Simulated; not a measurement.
# Single-point calculation, with input and output: FeCo$_{3}$

System: FeCo$_{3}$ (Pm-3m, 4 atoms in the cell).
Method: DFT PBEsol, scalar-relativistic, plane waves, PAW, spin-polarised.

The structure derives from a Materials Project entry. It belongs to a series of runs on one base structure; here: ecut: 850 eV. Figures and captions count atoms from 1; the log counts them from 0 in places.

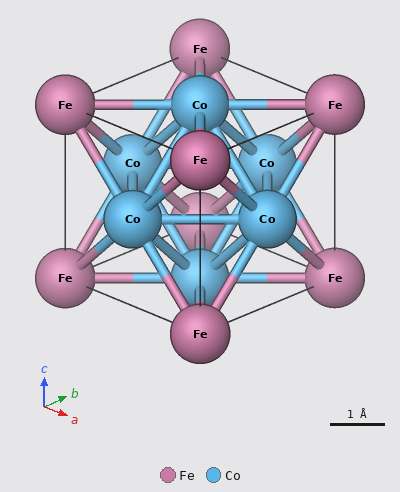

Fig. 1: The structure (ball-and-stick view of the cell of the calculation, seen at an oblique angle). An atom can appear more than once, as a periodic image. Near neighbours in the periodic cell (some may lie outside the picture): Fe has 12 Co at 2.50 Å; Co has 8 Co at 2.50 Å and 4 Fe at 2.50 Å.

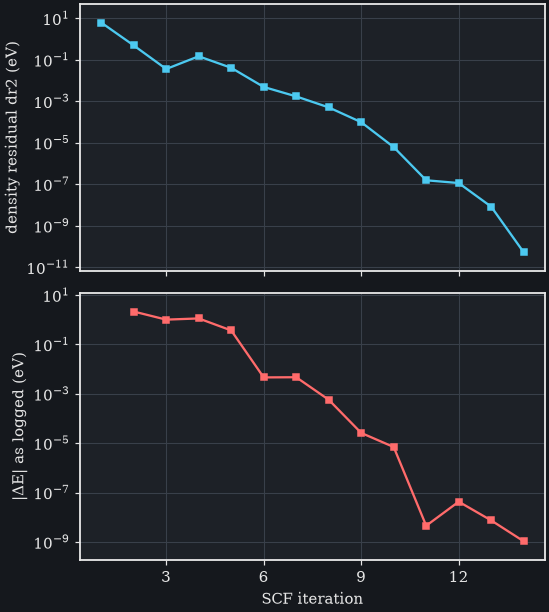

Fig. 2: Convergence of the self-consistent field: density residual dr2 and size of the energy change against the SCF iteration. The residual comes down, with one marked jump up, by a factor of about 4, at step 4.

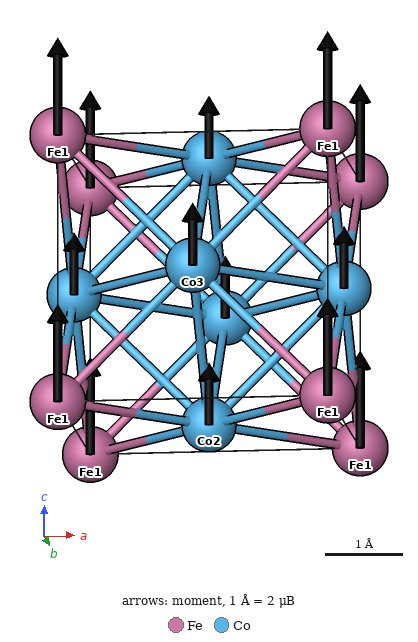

Fig. 3: Magnetic moments of the sites as black arrows (ball-and-stick view of the cell of the calculation, seen at an oblique angle; atoms are numbered from 1 in the order of the input); small moments hardly show. The run is collinear, so the axis drawn is arbitrary. Site moments: Fe1 (2.59 μB); all 3 Co atoms (1.66 μB). They are counted near the atoms and needn't add up to the moment of the cell.

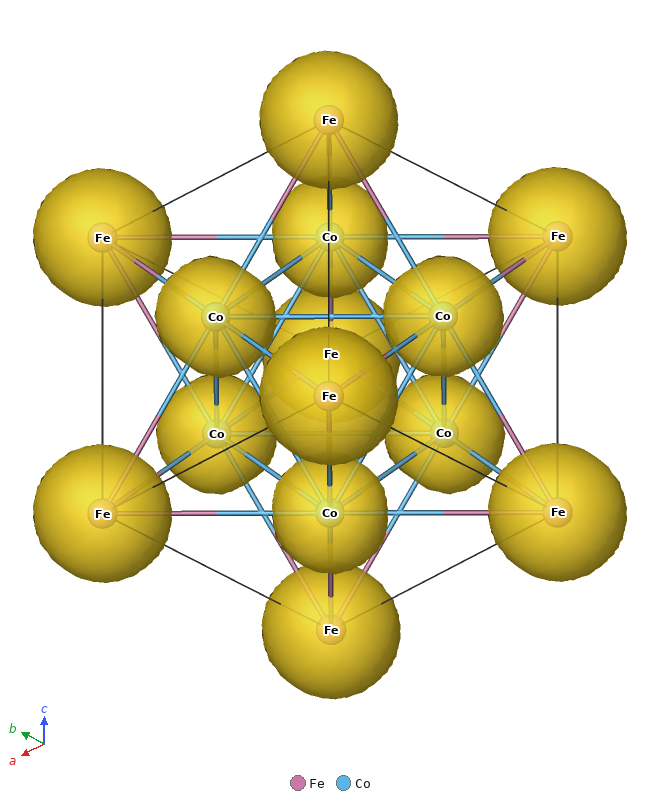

Fig. 4: Isosurface of the magnetisation density (up minus down) at +0.3 e/Å³ (yellow), seen at an oblique angle. Sticks mark near contacts. The outline is the cell set on symmetry axes. The cell of the calculation (4 atoms) carries 7.4 μB net. The fields are those of the smooth PAW valence density.

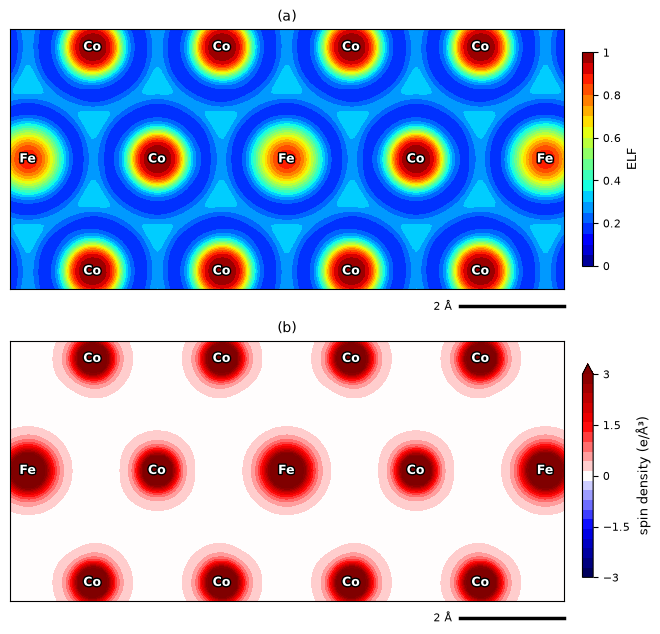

Fig. 5: (a) ELF; (b) spin density on the (111) plane of the conventional cell. The section cuts through Fe and Co sites. Fe–Co (2.50 Å): the ELF is about 0.25 at the midpoint (no localised pair between them). Co–Co (2.50 Å): the ELF is about 0.25 at the midpoint (no shared electron pair). The strong features right at Fe and Co lie inside the PAW spheres (semicore, d or f shells) and say nothing about bonding. The cell of the calculation (4 atoms) carries 7.4 μB net.

These pictures come from the run below.

## Input
```yaml
crystal:
  lattice:
    - [3.53570262, 0.0, 0.0]
    - [0.0, 3.53570262, 0.0]
    - [0.0, 0.0, 3.53570262]
  atoms:
    - { symbol: Fe, position: [0.0, 0.0, 0.0], spin: 2.85 }
    - { symbol: Co, position: [0.5, 0.5, 0.0], spin: 1.83 }
    - { symbol: Co, position: [0.5, 0.0, 0.5], spin: 1.83 }
    - { symbol: Co, position: [0.0, 0.5, 0.5], spin: 1.83 }
basis:
  ecutwfc: 850
kpoints:
  mp_grid: { grid: [12, 12, 12] }
hamiltonian:
  xc: pbesol
scf:
  occupations: { method: gaussian, width: 0.1 }
output:
  forces: true
  stress: true
  eigenvalues: true
  populations: true
  write_density: true
  write_potential: true
  elf: true
  volumetric_format: npy
magnetization:
  spin_polarized: true
```

Command:
```bash
dft run input.yaml --threads 1 --pin off --max-ram 2560MiB --backend cpu --events-out ev --progress --plain --runs-dir out
```

## Log
```
Engine: dft, x86_64-unknown-linux-gnu
Pseudopotentials: kind: paw
Pseudopotential: Fe, paw, valence charge 16, recommended cutoff 420 eV (normal), Fe.paw
Pseudopotential: Co, paw, valence charge 17, recommended cutoff 420 eV (normal), Co.paw
Functional definition: PBEsol
  exchange = pbesol_x
  correlation = pbesol_c
Crystal: 4 atoms, lattice volume = 44.201 Å³
Basis set: ecut = 850 eV, 2517 PW (Γ), exchange–correlation on 72×72×72 points (8 copies of the dense FFT grid, shifted against one another)
Bands: 46, of which v1, the nominal top of the filled ones, is band 34 counted from 1 (33 counted from 0)
Symmetry: 48 space group operations
Space group: Pm-3m (ITA 221), of the structure as read, at distance tolerance 3.5e-5 Å
Magnetic group: BNS 221.92 (UNI 1594), of the structure as read, at distance tolerance 3.5e-5 Å
k-points: 84 of 1728
Non-local potential: Fe, projectors of the file, l = 0: 3, l = 1: 2, l = 2: 3, l = 3: 1
Non-local potential: Co, projectors of the file, l = 0: 3, l = 1: 2, l = 2: 3, l = 3: 1
PAW form: soft (Blöchl's): semilocal exchange-correlation on the pseudo side does not see the compensation charge
PAW frozen core: Fe, regenerated for the run's functional, and the local potential with it (the file was generated under x = pbe(κ = 0.804, μ = 0.2195149727645171), c = pbe(β = 0.06672455060314922))
PAW frozen core: Co, regenerated for the run's functional, and the local potential with it (the file was generated under x = pbe(κ = 0.804, μ = 0.2195149727645171), c = pbe(β = 0.06672455060314922))
PAW one-centre angular grid: Fe, 590 points (default); XC on 64 Gauss nodes
PAW one-centre angular grid: Co, 590 points (default); XC on 64 Gauss nodes
Initial density: superposition of atomic densities (chi_scale 0.1, normalization cell)
Starting moments: Σ|m| = 8.34 μB on 4 of 4 sites
Initial wavefunctions: pseudopotential atomic-orbital guess
Functional: x = pbesol(κ = 0.804, μ = 0.12345679012345678), c = pbesol(β = 0.046)
SCF iter   1: F=—  HF=-19727.339440 eV  |F-HF|=—  |Δ(HF+E_count)|=         —  Δρ=8.92e-2 (↑7.35e-2 ↓8.92e-2)  dr2=6.22e0  dr2_m=2.77e-1  M=7.244 μB ∫|m|=7.441 μB  β_m=0.30  ethr=3.10e-3  ⟨swp⟩=5.5  Hψ=25059  notcnv=0  defer=124
Mixer restart at iter 1: flushing history
preconditioner: auto → Kerker (q_TF=auto, 2.924 Å⁻¹)  [metal: Δε(μ)=0.004 eV  Ē_g=8.756 eV  σ=0.100 eV  W_gap=0.03  n_scr=18 (ndim 8)  ℏωp=33.0 eV  f_vac=0.000  D(μ)=5.33/eV (n_scr^D=80)]
spin=Collinear: Kerker preconditioning applied to the charge; magnetization (m = ρ↑ − ρ↓) channel mixes plain (no charge-response kernel on spin).
SCF iter   2: F=—  HF=-19725.184938 eV  |F-HF|=—  |Δ(HF+E_count)|=    2.15e0  Δρ=4.70e-2 (↑1.50e-2 ↓4.70e-2)  dr2=4.91e-1  dr2_m=3.39e-1  M=7.764 μB ∫|m|=8.029 μB  β_m=0.35  ethr=3.10e-3  ⟨swp⟩=2.2  Hψ=13201  notcnv=0  defer=776
SCF iter   3: F=—  HF=-19726.195937 eV  |F-HF|=—  |Δ(HF+E_count)|=    1.01e0  Δρ=2.14e-2 (↑2.14e-2 ↓1.79e-2)  dr2=3.58e-2  dr2_m=1.35e-1  M=7.722 μB ∫|m|=8.059 μB  β_m=0.54  ethr=7.32e-4  ⟨swp⟩=2.0  Hψ=9295  notcnv=0  defer=776
SCF iter   4: F=—  HF=-19727.326237 eV  |F-HF|=—  |Δ(HF+E_count)|=    1.13e0  Δρ=1.85e-2 (↑1.85e-2 ↓1.03e-2)  dr2=1.47e-1  dr2_m=2.93e-2  M=7.579 μB ∫|m|=7.990 μB  β_m=0.77  ethr=5.34e-5  ⟨swp⟩=2.0  Hψ=14822  notcnv=0  defer=776
SCF iter   5: F=—  HF=-19727.695467 eV  |F-HF|=—  |Δ(HF+E_count)|=   3.69e-1  Δρ=9.04e-3 (↑9.04e-3 ↓3.89e-3)  dr2=4.09e-2  dr2_m=4.73e-3  M=7.421 μB ∫|m|=7.894 μB  β_m=0.61  ethr=5.34e-5  ⟨swp⟩=2.0  Hψ=14759  notcnv=0  defer=777
SCF iter   6: F=—  HF=-19727.700075 eV  |F-HF|=—  |Δ(HF+E_count)|=   4.61e-3  Δρ=3.17e-3 (↑3.17e-3 ↓1.29e-3)  dr2=4.88e-3  dr2_m=1.09e-3  M=7.389 μB ∫|m|=7.868 μB  β_m=0.79  ethr=5.34e-5  ⟨swp⟩=2.0  Hψ=13713  notcnv=0  defer=787
SCF iter   7: F=—  HF=-19727.704769 eV  |F-HF|=—  |Δ(HF+E_count)|=   4.69e-3  Δρ=1.30e-3 (↑1.30e-3 ↓1.07e-3)  dr2=1.71e-3  dr2_m=1.33e-4  M=7.381 μB ∫|m|=7.872 μB  β_m=0.90  ethr=7.28e-6  ⟨swp⟩=2.2  Hψ=11128  notcnv=0  defer=787
SCF iter   8: F=—  HF=-19727.705345 eV  |F-HF|=—  |Δ(HF+E_count)|=   5.75e-4  Δρ=7.43e-4 (↑6.60e-4 ↓7.43e-4)  dr2=5.06e-4  dr2_m=1.24e-5  M=7.373 μB ∫|m|=7.869 μB  β_m=0.88  ethr=2.55e-6  ⟨swp⟩=2.2  Hψ=9986  notcnv=0  defer=787
SCF iter   9: F=—  HF=-19727.705319 eV  |F-HF|=—  |Δ(HF+E_count)|=   2.60e-5  Δρ=4.35e-4 (↑1.28e-4 ↓4.35e-4)  dr2=9.78e-5  dr2_m=1.16e-5  M=7.369 μB ∫|m|=7.865 μB  β_m=0.94  ethr=7.55e-7  ⟨swp⟩=2.1  Hψ=10186  notcnv=0  defer=787
SCF iter  10: F=—  HF=-19727.705326 eV  |F-HF|=—  |Δ(HF+E_count)|=   6.98e-6  Δρ=9.71e-5 (↑4.97e-5 ↓9.71e-5)  dr2=6.16e-6  dr2_m=2.76e-7  M=7.369 μB ∫|m|=7.866 μB  β_m=0.97  ethr=1.46e-7  ⟨swp⟩=1.6  Hψ=8718  notcnv=0  defer=787
SCF iter  11: F=—  HF=-19727.705326 eV  |F-HF|=—  |Δ(HF+E_count)|=   4.52e-9  Δρ=1.84e-5 (↑8.18e-6 ↓1.84e-5)  dr2=1.55e-7  dr2_m=2.17e-8  M=7.369 μB ∫|m|=7.866 μB  β_m=0.99  ethr=9.19e-9  ⟨swp⟩=2.2  Hψ=10886  notcnv=0  defer=787
SCF iter  12: F=—  HF=-19727.705326 eV  |F-HF|=—  |Δ(HF+E_count)|=   4.26e-8  Δρ=1.69e-5 (↑4.15e-6 ↓1.69e-5)  dr2=1.14e-7  dr2_m=2.08e-8  M=7.369 μB ∫|m|=7.866 μB  β_m=0.99  ethr=2.32e-10  ⟨swp⟩=2.1  Hψ=10503  notcnv=0  defer=787
SCF iter  13: F=—  HF=-19727.705326 eV  |F-HF|=—  |Δ(HF+E_count)|=   7.43e-9  Δρ=2.80e-6 (↑2.61e-6 ↓2.80e-6)  dr2=8.26e-9  dr2_m=8.47e-11  M=7.369 μB ∫|m|=7.866 μB  β_m=1.00  ethr=1.70e-10  ⟨swp⟩=1.6  Hψ=8936  notcnv=0  defer=787
SCF iter  14: F=-19727.705326 eV  HF=-19727.705326 eV  |F-HF|=3.64e-11  |Δ(HF+E_count)|=   1.06e-9  Δρ=4.07e-7 (↑4.07e-7 ↓3.26e-7)  dr2=5.24e-11  dr2_m=3.64e-11  M=7.369 μB ∫|m|=7.866 μB  ethr=1.23e-11  ⟨swp⟩=9.6  Hψ=45404  notcnv=0
SCF 1 converged in 14 iterations: F = -19727.705326 eV  dr2 = 5.24e-11
  greatest PAW one-centre occupation: 1.002 electrons in one spin orbital (limit 2), on the Fe atom at site 0 (counted from 0), in its partial waves of l = 1
SCF converged after 14 iterations
Magnetization: 7.3694 μB (37.1847 up, 29.8153 down)
Absolute magnetization: 7.8673 μB (∫|ρ↑−ρ↓|, with the PAW one-centre terms)
Spin contamination: 0.1160 ħ² per cell (⟨S²⟩ above its minimum at these occupations)
Per-site moments (μB) at R_I (Å): [(2.591800668552736, 1.0312992107801802), (1.6626746174515066, 1.0312992107801802), (1.6626746174515072, 1.0312992107801802), (1.6626746174515075, 1.0312992107801802)]
Free energy (F): -19727.705326 eV
Harris-Foulkes:  -19727.705326 eV  (|F-HF|=3.64e-11)
Internal energy: -19727.684240 eV  (E = F + TS)
E sigma→0 (E₀):  -19727.694783 eV
Entropy (-TS):   -0.021086 eV (-5.271 meV/atom)
Fermi energy:    18.386912 eV
--- Per-component energies (eV) ---
  E_band       = -956.702486
  E_kinetic    = 1710.615654
  E_local      = -10614.401859  (includes V_loc(G=0)·N_el)
  E_nonlocal   = 1588.468883
  E_hartree    = 4441.069222
  E_xc         = -589.772925
  E_vxc        = -764.162453  (∫ρ·V_xc dr)
  E_paw        = -5783.360423  (= ΣΔE_a)
  E_vpaw       = -1759.361671  (= ΣTr[D̂ρ^β])
  E_aug_tail   = -0.000078  (compensation charges beyond the density's cutoff)
  E_ewald      = -10481.047173
  E_core_change = 0.744459  (= ΣΔE_core)
  E_smearing   = -0.021086  (= −TS)
  E_closure    = 0.000000  (closes the sum)
  Σ components = -19727.705326   (vs F -19727.705326, Δ=0.00e0)
--- Forces (eV/Å), atoms counted from 1 ---
  atom   1  Fe    -0.00000000     0.00000000     0.00000000
  atom   2  Co     0.00000000     0.00000000     0.00000000
  atom   3  Co     0.00000000    -0.00000000     0.00000000
  atom   4  Co     0.00000000    -0.00000000    -0.00000000
  max |Σ_I F_I| component: 2.16e-28 eV/Å
--- Stress (GPa, compression-positive) ---
       -8.489924       0.000000       0.000000
        0.000000      -8.489924       0.000000
        0.000000       0.000000      -8.489924
  P = ⅓ Tr σ = -8.4899 GPa (-84.899 kbar)
--- Band table (eV; the first three rows and the last of 168) ---
  k-point 0 ↑: bands = ["-77.3084", "-77.2571", "-77.2571", "-69.6665", "-40.7988", "-40.7988", "-40.7988", "-40.6299", "-40.6299", "-40.6299", "-40.5860", "-40.5860", "-40.5860", "-35.8363", "-35.8363", "-35.8363", "9.3900", "13.1040", "13.1040", "13.2395", "13.8269", "13.8269", "13.8269", "15.8191", "15.8191", "15.8191", "16.8636", "16.8636", "17.6205", "17.7055", "17.7055", "17.9836", "17.9836", "17.9836", "18.1928", "18.1928", "18.1928", "20.8089", "20.8089", "20.8089", "27.8851", "27.8851", "28.0074", "32.7911", "32.7911", "32.7911"]
  k-point 1 ↑: bands = ["-77.3077", "-77.2579", "-77.2571", "-69.6665", "-40.7969", "-40.7969", "-40.7956", "-40.6304", "-40.6304", "-40.6300", "-40.5895", "-40.5873", "-40.5873", "-35.8368", "-35.8364", "-35.8364", "9.4817", "13.1327", "13.1538", "13.2794", "13.8576", "13.8624", "13.8624", "15.7814", "15.8480", "15.8480", "16.8292", "16.8768", "17.5845", "17.6607", "17.6819", "17.8012", "17.8012", "17.9837", "18.0743", "18.0743", "18.1929", "20.3517", "21.1278", "21.1278", "27.9016", "27.9735", "28.5238", "32.4513", "32.4513", "32.5165"]
  k-point 2 ↑: bands = ["-77.3054", "-77.2601", "-77.2571", "-69.6665", "-40.7915", "-40.7915", "-40.7862", "-40.6322", "-40.6322", "-40.6305", "-40.5995", "-40.5907", "-40.5907", "-35.8383", "-35.8367", "-35.8367", "9.7538", "13.1912", "13.2966", "13.4068", "13.9482", "13.9689", "13.9689", "15.6718", "15.9342", "15.9342", "16.7301", "16.9154", "17.2915", "17.2915", "17.4647", "17.5310", "17.6289", "17.8935", "17.8935", "17.9839", "18.1931", "19.3088", "21.8797", "21.8797", "27.9533", "28.0182", "29.9712", "31.4126", "31.4126", "31.8508"]
  k-point 83 ↓: bands = ["-75.2582", "-75.2582", "-75.2582", "-66.6619", "-38.9137", "-38.7959", "-38.7959", "-38.7959", "-38.6286", "-38.6286", "-38.6007", "-38.6007", "-38.6007", "-32.9059", "-32.9059", "-32.9059", "14.2275", "14.2275", "14.2275", "14.3229", "17.3550", "17.3550", "17.3550", "17.5057", "17.5057", "17.5057", "17.6855", "17.6855", "18.0179", "18.1612", "18.1612", "18.1612", "19.6392", "19.6392", "19.6392", "20.0907", "20.0907", "20.0907", "20.2106", "20.2106", "25.7143", "25.7143", "25.7143", "25.9841", "39.2714", "39.2714"]
--- Löwdin populations: 4 sites ---
  site symbol       q [e]    m [muB]
     0     Fe     15.7857     2.6424
     1     Co     16.7684     1.6574
     2     Co     16.7684     1.6574
     3     Co     16.7684     1.6574
  spilling = 0.013570 (of n_electrons = 67.000000)
```

## File populations.tsv
```
# site	symbol	l	j	q_up	q_dn
# orbitals = lowdin
# n_electrons = 67.000000
# spilling = 0.013570
0	Fe	0_3S	-	0.993340	0.993819
0	Fe	0_4S	-	0.463008	0.486424
0	Fe	1_3P	-	2.998533	2.998306
0	Fe	2_3D	-	4.759190	2.093093
1	Co	0_3S	-	0.993697	0.993874
1	Co	0_4S	-	0.455559	0.494036
1	Co	1_3P	-	2.998792	2.998491
1	Co	2_3D	-	4.764844	3.069076
2	Co	0_3S	-	0.993697	0.993874
2	Co	0_4S	-	0.455559	0.494036
2	Co	1_3P	-	2.998792	2.998491
2	Co	2_3D	-	4.764844	3.069076
3	Co	0_3S	-	0.993697	0.993874
3	Co	0_4S	-	0.455559	0.494036
3	Co	1_3P	-	2.998792	2.998491
3	Co	2_3D	-	4.764844	3.069076
```

## Results in brief

- outcome: converged
- space group (tolerance 0.01 Å): Pm-3m (221)
- electrons treated: 67
- free energy: −19727.7053 eV
- Fermi energy: 18.387 eV
- gap on the k-point mesh: none (metallic)
- net moment of the cell: 7.37 μB
- integrated absolute moment: 7.87 μB
- pressure: −8.49 GPa
- largest force (length of the vector): under 0.001 eV/Å
- hardware: 1 thread of Intel Xeon (Granite Rapids), 192 GiB of memory available, shared host
- wall time: 50 s
- peak memory: 0.9 GiB

## Remarks

The cell is under a tension of 8.5 GPa at this level, so it is not at its volume of zero pressure.
